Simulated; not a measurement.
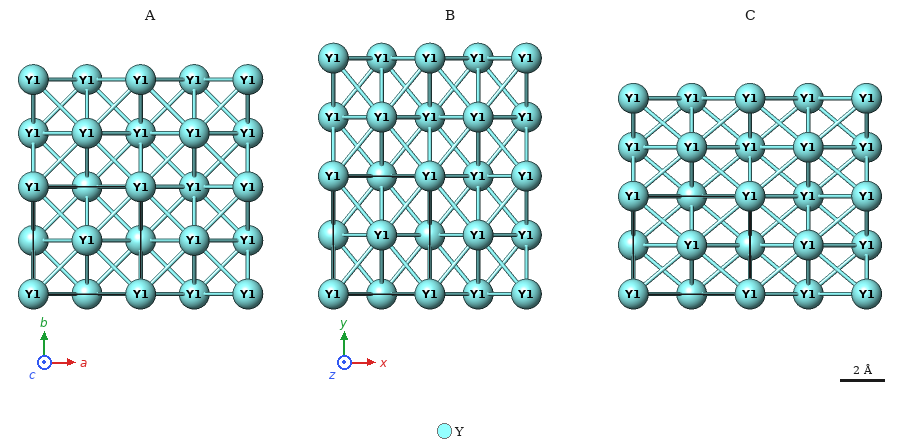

A scan of crystalline Y (Fm-3m): the cell is strained along x and oppositely along y, with the atoms kept at their fractional coordinates. x, y and z are the Cartesian axes of the input. Style: ball-and-stick. Shown: the conventional cell (4 times the calculation's cell), repeated 2 × 2 × 1 with one cell outlined, along the c axis. Lengths and directions refer to the drawn axes.

The calculation used DFT PBEsol, scalar-relativistic, plane waves, PAW. (plane-wave cutoff 420 eV; k-point mesh 16 × 16 × 16; occupations gaussian; smearing width 0.15 eV; no spin polarisation). Energies (free energies at the smearing named) are counted from the cell as listed in its source, which wasn't relaxed.

Rank the frames from lowest to highest energy.

Lowest first: A (the strain 0.00, 0.0 meV/atom), C (the strain 0.0875, 42.9 meV/atom), B (the strain −0.10, 55.4 meV/atom). Over the whole scan: the lowest computed point lies at the strain 0.00 (0.0 meV/atom). The curvature at zero strain, (1/V) d²E/dε², is about 61 GPa; it is C₁₁ + C₂₂ − 2C₁₂ with clamped ions. The distortion takes the space group from Fm-3m to Fmmm. At the strain −0.10 the cell of the drawing goes a 4.970 → 4.473 Å, b 4.970 → 5.467 Å.

Run times: 9 of the runs behind this (PBEsol single point) took 2.4 to 9.9 s of wall time each (median 9.6 s), on one thread of Arm Neoverse V1. Launch command: `dft run input.yaml --threads 1 --pin off --max-ram 2560MiB --backend cpu --events-out ev --progress --plain --runs-dir out`. The hosts were shared, so the times are rough. The program was a development build.
